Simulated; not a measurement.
# Run report: TaC, geometry relaxation (part 3 of 3)

Continued. System: TaC (slab, 24 atoms in the cell). Method: DFT PBE+D3(BJ), scalar-relativistic, plane waves, PAW, no spin polarisation; cutoff 420 eV, 3×3×1 k-mesh, Gaussian smearing of 0.1 eV. The structure derives from an entry of the Crystallography Open Database. The input holds or restrains some coordinates. It belongs to a series of runs on one base structure; here: clean slab, lower planes held.

Geometry of the input (Å; fractional positions):
```
6.2855  0.0000  0.0000
0.0000  6.2855  0.0000
0.0000  0.0000  20.4445
Ta 0.2500  0.2500  0.3913
Ta 0.2500  0.7500  0.3913
Ta 0.7500  0.2500  0.3913
Ta 0.7500  0.7500  0.3913
C  0.5000  0.5000  0.3913
C  0.5000  0.0000  0.3913
C  0.0000  0.5000  0.3913
C  0.0000  0.0000  0.3913
Ta 0.5000  0.5000  0.5000
Ta 0.5000  0.0000  0.5000
Ta 0.0000  0.5000  0.5000
Ta 0.0000  0.0000  0.5000
C  0.7500  0.7500  0.5000
C  0.7500  0.2500  0.5000
C  0.2500  0.7500  0.5000
C  0.2500  0.2500  0.5000
Ta 0.7500  0.7500  0.6087
Ta 0.7500  0.2500  0.6087
Ta 0.2500  0.7500  0.6087
Ta 0.2500  0.2500  0.6087
C  0.0000  0.0000  0.6087
C  0.0000  0.5000  0.6087
C  0.5000  0.0000  0.6087
C  0.5000  0.5000  0.6087
```

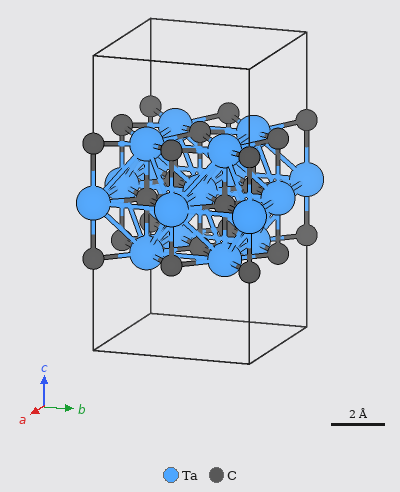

*The geometry at step 3 of the log (ball-and-stick view of the cell of the calculation, with the vacuum cut short, seen slightly off an axis).*

## Output, continued
```
  k-point 2: bands = ["-64.4462", "-64.4378", "-64.4378", "-64.4298", "-64.2428", "-64.2296", "-64.2296", "-64.2195", "-64.1974", "-64.1951", "-64.1951", "-64.1894", "-31.2847", "-31.2847", "-31.2594", "-31.2363", "-31.1523", "-31.1523", "-31.1232", "-31.1135", "-31.0665", "-31.0587", "-31.0444", "-31.0444", "-30.9763", "-30.9763", "-30.9367", "-30.9321", "-30.8896", "-30.8812", "-30.8395", "-30.8395", "-30.7820", "-30.7795", "-30.7795", "-30.7789", "-30.7750", "-30.7390", "-30.7390", "-30.7259", "-30.6784", "-30.6191", "-30.6191", "-30.6184", "-30.5894", "-30.5624", "-30.5624", "-30.5357", "-9.0040", "-8.0455", "-8.0455", "-7.9885", "-7.4411", "-7.2069", "-7.1098", "-6.8392", "-6.8392", "-6.4247", "-6.3509", "-6.3509", "-2.6424", "-2.6424", "-2.3310", "-2.3310", "-2.1876", "-1.8490", "-1.4412", "-1.3298", "-1.3298", "-1.3187", "-0.7895", "-0.5952", "-0.5638", "-0.5638", "-0.3980", "-0.3688", "-0.3688", "-0.0494", "-0.0247", "0.0082", "0.0082", "0.0389", "0.2529", "0.2529", "0.3962", "0.4732", "0.6184", "0.7239", "0.7239", "0.7557", "1.0221", "1.0221", "1.0798", "1.1988", "1.4385", "1.5300", "2.2904", "3.0890", "3.1025", "3.1025", "4.2661", "4.6392", "4.8027", "5.0600", "5.0600", "5.2592", "5.3582", "5.3738", "5.5474", "5.7340", "5.7340", "5.8118", "5.9809", "5.9809", "6.3479", "6.3479", "6.6336", "6.6336", "6.7396", "6.7396", "6.8018", "6.8542", "6.9019", "7.2213", "7.2213", "7.4742"]
--- Relaxed structure (5 steps of the walk, 5 accepted, 0 SCFs on fresh bases) ---
  F+E_penalty+E_count = -122211.37589748 eV   max|allowed force component| = 1.161e-2 eV/Å
  atoms:
    - { symbol: Ta, position: [0.25, 0.25, 0.3913026073] }
    - { symbol: Ta, position: [0.25, 0.75, 0.3913026073] }
    - { symbol: Ta, position: [0.75, 0.25, 0.3913026073] }
    - { symbol: Ta, position: [0.75, 0.75, 0.3913026073] }
    - { symbol: C, position: [0.5, 0.5, 0.3913026073] }
    - { symbol: C, position: [0.5, 0.0, 0.3913026073] }
    - { symbol: C, position: [0.0, 0.5, 0.3913026073] }
    - { symbol: C, position: [0.0, 0.0, 0.3913026073] }
    - { symbol: Ta, position: [0.5, 0.5, 0.4971690577373065] }
    - { symbol: Ta, position: [0.5, -2.39380709807862e-37, 0.4971690577373065] }
    - { symbol: Ta, position: [-1.1789499958037202e-35, 0.5, 0.4971690577373065] }
    - { symbol: Ta, position: [-5.0868400834170674e-36, 4.78761419615724e-37, 0.4971690577373065] }
    - { symbol: C, position: [0.75, 0.75, 0.4955889216367461] }
    - { symbol: C, position: [0.75, 0.25, 0.4955889216367461] }
    - { symbol: C, position: [0.25, 0.75, 0.4955889216367461] }
    - { symbol: C, position: [0.25, 0.25, 0.4955889216367461] }
    - { symbol: Ta, position: [0.75, 0.75, 0.5991214104415608] }
    - { symbol: Ta, position: [0.75, 0.25, 0.5991214104415608] }
    - { symbol: Ta, position: [0.25, 0.75, 0.5991214104415608] }
    - { symbol: Ta, position: [0.25, 0.25, 0.5991214104415608] }
    - { symbol: C, position: [-1.6517268976742478e-35, -1.4362842588471719e-36, 0.6092031925794616] }
    - { symbol: C, position: [-4.78761419615724e-37, 0.5, 0.6092031925794616] }
    - { symbol: C, position: [0.5, 2.39380709807862e-36, 0.6092031925794616] }
    - { symbol: C, position: [0.5, 0.5, 0.6092031925794616] }
```

## Trajectory as extended XYZ (Å, eV, eV/Å), 5 frames, from step=1 to step=5
```
24
Lattice="6.2855 0.0000 0.0000 0.0000 6.2855 0.0000 0.0000 0.0000 20.4445" Properties=species:S:1:pos:R:3:forces:R:3 step=1 energy=-122210.32869
Ta    1.5714    1.5714    8.0000    0.0000   0.0000   2.3657
Ta    1.5714    4.7141    8.0000    0.0000   0.0000   2.3657
Ta    4.7141    1.5714    8.0000    0.0000   0.0000   2.3657
Ta    4.7141    4.7141    8.0000    0.0000   0.0000   2.3657
C     3.1428    3.1428    8.0000    0.0000   0.0000  -1.2396
C     3.1428    0.0000    8.0000    0.0000   0.0000  -1.2396
C     0.0000    3.1428    8.0000    0.0000   0.0000  -1.2396
C     0.0000    0.0000    8.0000    0.0000   0.0000  -1.2396
Ta    3.1428    3.1428   10.2223    0.0000   0.0000   0.0000
Ta    3.1428    0.0000   10.2223    0.0000   0.0000   0.0000
Ta    0.0000    3.1428   10.2223    0.0000   0.0000   0.0000
Ta    0.0000    0.0000   10.2223    0.0000   0.0000   0.0000
C     4.7141    4.7141   10.2223    0.0000   0.0000   0.0000
C     4.7141    1.5714   10.2223    0.0000   0.0000   0.0000
C     1.5714    4.7141   10.2223    0.0000   0.0000   0.0000
C     1.5714    1.5714   10.2223    0.0000   0.0000   0.0000
Ta    4.7141    4.7141   12.4445    0.0000   0.0000  -2.3657
Ta    4.7141    1.5714   12.4445    0.0000   0.0000  -2.3657
Ta    1.5714    4.7141   12.4445    0.0000   0.0000  -2.3657
Ta    1.5714    1.5714   12.4445    0.0000   0.0000  -2.3657
C     0.0000    0.0000   12.4445    0.0000   0.0000   1.2396
C     0.0000    3.1428   12.4445    0.0000   0.0000   1.2396
C     3.1428    0.0000   12.4445    0.0000   0.0000   1.2396
C     3.1428    3.1428   12.4445    0.0000   0.0000   1.2396
24
Lattice="6.2855 0.0000 0.0000 0.0000 6.2855 0.0000 0.0000 0.0000 20.4445" Properties=species:S:1:pos:R:3:forces:R:3 step=2 energy=-122211.21430
Ta    1.5714    1.5714    8.0000    0.0000   0.0000   2.4247
Ta    1.5714    4.7141    8.0000    0.0000   0.0000   2.4247
Ta    4.7141    1.5714    8.0000    0.0000   0.0000   2.4247
Ta    4.7141    4.7141    8.0000    0.0000   0.0000   2.4247
C     3.1428    3.1428    8.0000    0.0000   0.0000  -1.6017
C     3.1428    0.0000    8.0000    0.0000   0.0000  -1.6017
C     0.0000    3.1428    8.0000    0.0000   0.0000  -1.6017
C     0.0000    0.0000    8.0000    0.0000   0.0000  -1.6017
Ta    3.1428    3.1428   10.2237    0.0000   0.0000  -1.1236
Ta    3.1428    0.0000   10.2237    0.0000   0.0000  -1.1236
Ta    0.0000    3.1428   10.2237    0.0000   0.0000  -1.1236
Ta    0.0000    0.0000   10.2237    0.0000   0.0000  -1.1236
C     4.7141    4.7141   10.1500    0.0000   0.0000  -0.4100
C     4.7141    1.5714   10.1500    0.0000   0.0000  -0.4100
C     1.5714    4.7141   10.1500    0.0000   0.0000  -0.4100
C     1.5714    1.5714   10.1500    0.0000   0.0000  -0.4100
Ta    4.7141    4.7141   12.2448    0.0000   0.0000   0.8004
Ta    4.7141    1.5714   12.2448    0.0000   0.0000   0.8004
Ta    1.5714    4.7141   12.2448    0.0000   0.0000   0.8004
Ta    1.5714    1.5714   12.2448    0.0000   0.0000   0.8004
C     0.0000    0.0000   12.4880    0.0000   0.0000  -0.0897
C     0.0000    3.1428   12.4880    0.0000   0.0000  -0.0897
C     3.1428    0.0000   12.4880    0.0000   0.0000  -0.0897
C     3.1428    3.1428   12.4880    0.0000   0.0000  -0.0897
24
Lattice="6.2855 0.0000 0.0000 0.0000 6.2855 0.0000 0.0000 0.0000 20.4445" Properties=species:S:1:pos:R:3:forces:R:3 step=3 energy=-122211.35555
Ta    1.5714    1.5714    8.0000    0.0000   0.0000   1.8837
Ta    1.5714    4.7141    8.0000    0.0000   0.0000   1.8837
Ta    4.7141    1.5714    8.0000    0.0000   0.0000   1.8837
Ta    4.7141    4.7141    8.0000    0.0000   0.0000   1.8837
C     3.1428    3.1428    8.0000    0.0000   0.0000  -1.9294
C     3.1428    0.0000    8.0000    0.0000   0.0000  -1.9294
C     0.0000    3.1428    8.0000    0.0000   0.0000  -1.9294
C     0.0000    0.0000    8.0000    0.0000   0.0000  -1.9294
Ta    3.1428    3.1428   10.1686    0.0000   0.0000  -0.0920
Ta    3.1428    0.0000   10.1686    0.0000   0.0000  -0.0920
Ta    0.0000    3.1428   10.1686    0.0000   0.0000  -0.0920
Ta    0.0000    0.0000   10.1686    0.0000   0.0000  -0.0920
C     4.7141    4.7141   10.1179    0.0000   0.0000   0.1422
C     4.7141    1.5714   10.1179    0.0000   0.0000   0.1422
C     1.5714    4.7141   10.1179    0.0000   0.0000   0.1422
C     1.5714    1.5714   10.1179    0.0000   0.0000   0.1422
Ta    4.7141    4.7141   12.2376    0.0000   0.0000   0.1846
Ta    4.7141    1.5714   12.2376    0.0000   0.0000   0.1846
Ta    1.5714    4.7141   12.2376    0.0000   0.0000   0.1846
Ta    1.5714    1.5714   12.2376    0.0000   0.0000   0.1846
C     0.0000    0.0000   12.4823    0.0000   0.0000  -0.1920
C     0.0000    3.1428   12.4823    0.0000   0.0000  -0.1920
C     3.1428    0.0000   12.4823    0.0000   0.0000  -0.1920
C     3.1428    3.1428   12.4823    0.0000   0.0000  -0.1920
24
Lattice="6.2855 0.0000 0.0000 0.0000 6.2855 0.0000 0.0000 0.0000 20.4445" Properties=species:S:1:pos:R:3:forces:R:3 step=4 energy=-122211.37300
Ta    1.5714    1.5714    8.0000    0.0000   0.0000   1.8837
Ta    1.5714    4.7141    8.0000    0.0000   0.0000   1.8837
Ta    4.7141    1.5714    8.0000    0.0000   0.0000   1.8837
Ta    4.7141    4.7141    8.0000    0.0000   0.0000   1.8837
C     3.1428    3.1428    8.0000    0.0000   0.0000  -1.8735
C     3.1428    0.0000    8.0000    0.0000   0.0000  -1.8735
C     0.0000    3.1428    8.0000    0.0000   0.0000  -1.8735
C     0.0000    0.0000    8.0000    0.0000   0.0000  -1.8735
Ta    3.1428    3.1428   10.1685    0.0000   0.0000  -0.0554
Ta    3.1428    0.0000   10.1685    0.0000   0.0000  -0.0554
Ta    0.0000    3.1428   10.1685    0.0000   0.0000  -0.0554
Ta    0.0000    0.0000   10.1685    0.0000   0.0000  -0.0554
C     4.7141    4.7141   10.1274    0.0000   0.0000   0.0933
C     4.7141    1.5714   10.1274    0.0000   0.0000   0.0933
C     1.5714    4.7141   10.1274    0.0000   0.0000   0.0933
C     1.5714    1.5714   10.1274    0.0000   0.0000   0.0933
Ta    4.7141    4.7141   12.2485    0.0000   0.0000   0.0210
Ta    4.7141    1.5714   12.2485    0.0000   0.0000   0.0210
Ta    1.5714    4.7141   12.2485    0.0000   0.0000   0.0210
Ta    1.5714    1.5714   12.2485    0.0000   0.0000   0.0210
C     0.0000    0.0000   12.4669    0.0000   0.0000  -0.0693
C     0.0000    3.1428   12.4669    0.0000   0.0000  -0.0693
C     3.1428    0.0000   12.4669    0.0000   0.0000  -0.0693
C     3.1428    3.1428   12.4669    0.0000   0.0000  -0.0693
24
Lattice="6.2855 0.0000 0.0000 0.0000 6.2855 0.0000 0.0000 0.0000 20.4445" Properties=species:S:1:pos:R:3:forces:R:3 step=5 energy=-122211.37590
Ta    1.5714    1.5714    8.0000    0.0000   0.0000   1.8673
Ta    1.5714    4.7141    8.0000    0.0000   0.0000   1.8673
Ta    4.7141    1.5714    8.0000    0.0000   0.0000   1.8673
Ta    4.7141    4.7141    8.0000    0.0000   0.0000   1.8673
C     3.1428    3.1428    8.0000    0.0000   0.0000  -1.8841
C     3.1428    0.0000    8.0000    0.0000   0.0000  -1.8841
C     0.0000    3.1428    8.0000    0.0000   0.0000  -1.8841
C     0.0000    0.0000    8.0000    0.0000   0.0000  -1.8841
Ta    3.1428    3.1428   10.1644    0.0000   0.0000   0.0034
Ta    3.1428    0.0000   10.1644    0.0000   0.0000   0.0034
Ta    0.0000    3.1428   10.1644    0.0000   0.0000   0.0034
Ta    0.0000    0.0000   10.1644    0.0000   0.0000   0.0034
C     4.7141    4.7141   10.1321    0.0000   0.0000   0.0116
C     4.7141    1.5714   10.1321    0.0000   0.0000   0.0116
C     1.5714    4.7141   10.1321    0.0000   0.0000   0.0116
C     1.5714    1.5714   10.1321    0.0000   0.0000   0.0116
Ta    4.7141    4.7141   12.2488    0.0000   0.0000  -0.0076
Ta    4.7141    1.5714   12.2488    0.0000   0.0000  -0.0076
Ta    1.5714    4.7141   12.2488    0.0000   0.0000  -0.0076
Ta    1.5714    1.5714   12.2488    0.0000   0.0000  -0.0076
C     0.0000    0.0000   12.4549    0.0000   0.0000   0.0094
C     0.0000    3.1428   12.4549    0.0000   0.0000   0.0094
C     3.1428    0.0000   12.4549    0.0000   0.0000   0.0094
C     3.1428    3.1428   12.4549    0.0000   0.0000   0.0094
```

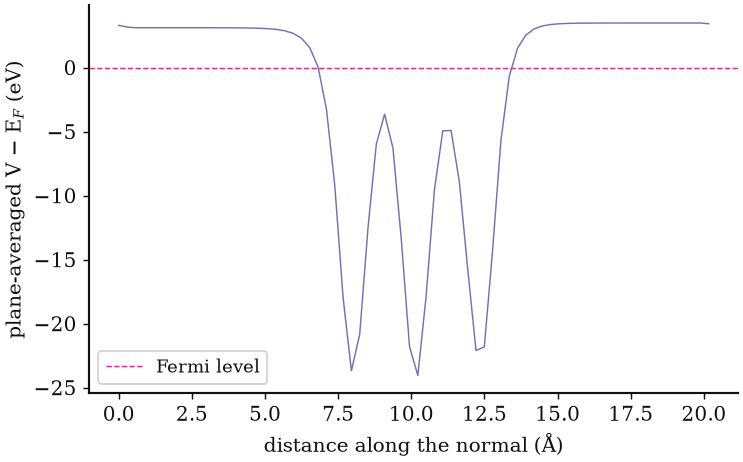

*Plane average of the electrostatic potential energy of an electron across the cell, from the Fermi level.*

The vacuum level lies 3.49 eV above the Fermi level on the upper side and 3.12 eV on the lower.

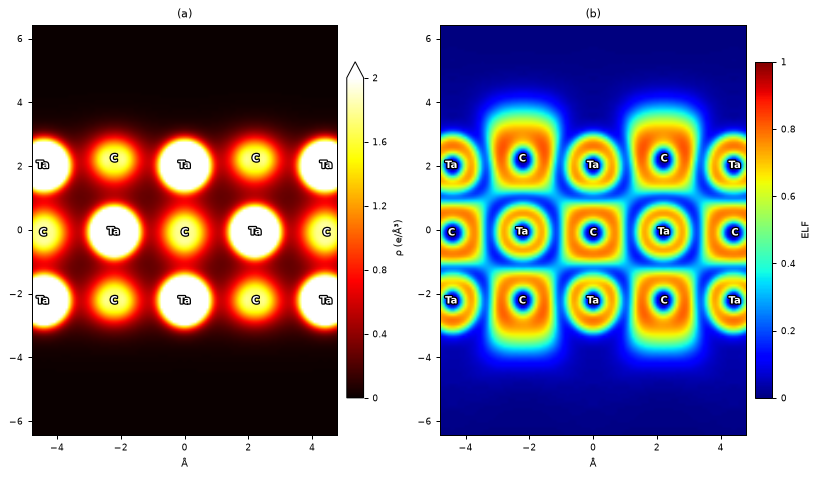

*(a) valence pseudo-density; (b) ELF on the (11̄0) plane of the calculation cell, a cut from vacuum to vacuum.*

Atoms in the plane: Ta and C. Ta–C (2.13 Å): ρ is about 0.72 e/Å³ halfway; the ELF is about 0.30 at the midpoint; no shared pair; the contact is polar. Ta–Ta (3.05 Å): the density is about 0.27 e/Å³ at the midpoint; the ELF is about 0.30 at the midpoint (no shared electron pair). Ta–C (2.16 Å): ρ is about 0.66 e/Å³ halfway; the ELF is about 0.25 at the midpoint (a polar contact without a shared pair, in a metal). Ta–C (2.22 Å): ρ at the midpoint is about 0.59 e/Å³; the ELF is about 0.25 at the midpoint (a polar contact without a shared pair, in a metal). Ta–C (2.29 Å): ρ at the midpoint is about 0.52 e/Å³; the ELF is about 0.25 at the midpoint; no shared pair; the contact is polar. The density dies away to nearly zero in the vacuum. The strong features right at Ta lie inside the PAW spheres (semicore, d or f shells) and say nothing about bonding. The plotted fields are those of the smooth pseudo-waves, so they aren't physical inside the PAW spheres.

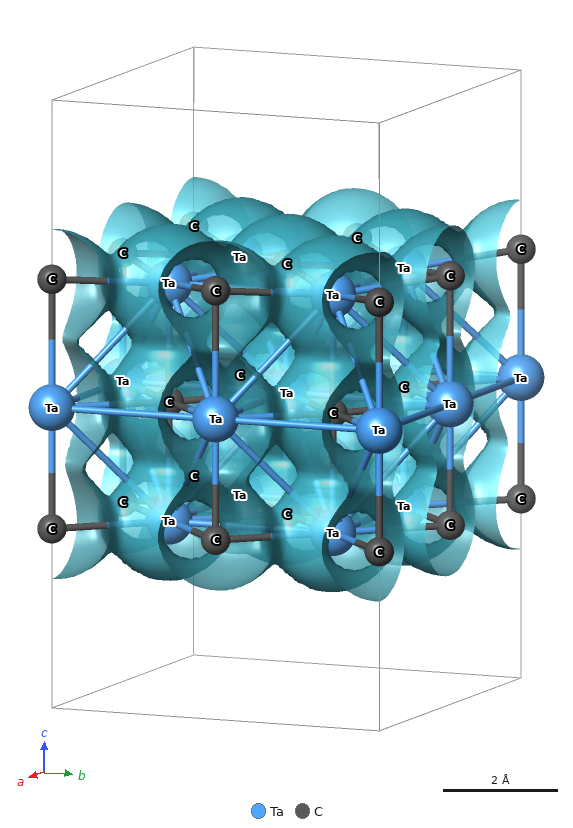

*Isosurface of the valence electron density at 0.4 e/Å³ (cyan), seen slightly off an axis. Sticks mark near contacts.*

At this value the density is joined into sheets; it holds about 80 % of the electrons treated as valence (semicore included). It is pinched off along the Ta–Ta (3.05 Å) contacts. On the grid the lowest density along these lines, outside the cores, is 0.71 e/Å³ (Ta–C, 2.12 Å), 0.27 e/Å³ (Ta–Ta, 3.05 Å), 0.64 e/Å³ (Ta–C, 2.16 Å) and 0.58 e/Å³ (Ta–C, 2.22 Å).

## Results in brief

- outcome: converged under the restraints of the input
- electrons treated: 204
- free energy: −122211.3759 eV
- work function, top face: 3.49 eV
- work function, bottom face: 3.12 eV
- Fermi energy: 4.387 eV
- gap on the k-point mesh: none (metallic)
- final volume: 807.72 Å³
- work function (upper face): 3.49 eV
- largest force (length of the vector) at the end, held atoms and coordinates included: 1.884 eV/Å
- wall time: 57 s (CPU time 3.8 min)
- peak memory: 1.5 GiB

## Remarks

The program warns: the exchange-correlation potential is rough where the density is thin. Spin–orbit coupling is left out, which matters for Ta.
